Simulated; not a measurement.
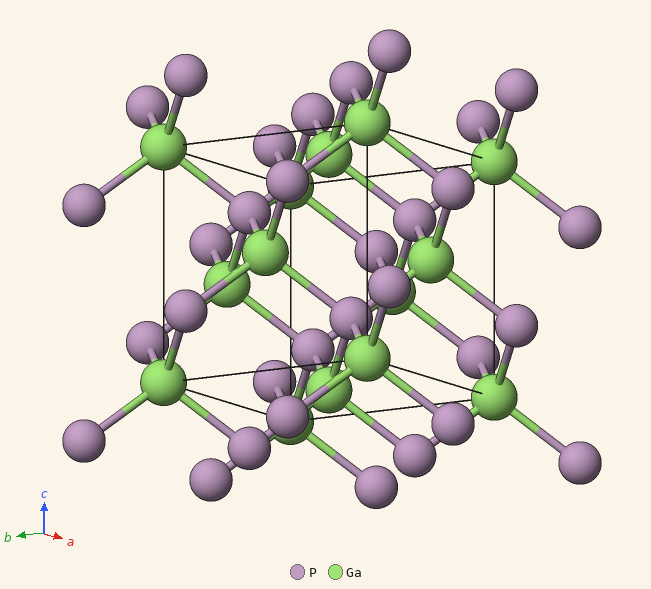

Shown here is a ball-and-stick view of the crystal, taken from a general direction. The frame is the drawn cell (a repeat of the simulation cell); atoms at its boundary are shown with their periodic copies. Some atoms of the next cells are drawn as well. Cell: a = 5.505 Å, b = 5.505 Å, c = 5.505 Å, α = 90.00°, β = 90.00°, γ = 90.00°.

- Formula: GaP.
- Strictly the space group is Cm (No. 8, within 0.01 Å). It is a distorted form of a face-centred cubic structure, space group F-43m (No. 216) within 0.45 Å: zinc blende (sphalerite type).
- The cell has 8 atoms, namely 4 Ga, 4 P.
- Around each P lie four Ga in a distorted tetrahedral arrangement at about 2.2 to 2.5 Å. Ga bonds to four P in a distorted tetrahedral arrangement at about 2.2 to 2.5 Å.
- The bonds build a three-dimensional framework.

The cell started as a structure as deposited in the Crystallography Open Database. The cell was then strained or its atoms displaced on purpose. It went into a calculation with the program.

At this level of theory the cell isn't at rest (force components up to 1.8 eV/Å), so its distances can differ from those at equilibrium, the more so the softer the solid.

Cost: the PBE single point behind this (2 atoms in its input) took 5.2 s on 2 threads of Intel Xeon Platinum 8488C (Sapphire Rapids), with a peak memory of 0.43 GiB. Launch command: `dft run input.yaml --threads 2 --pin off --max-ram 5120MiB --backend cpu --events-out ev --progress --plain --runs-dir out`. The host was shared, and the program was a development build.
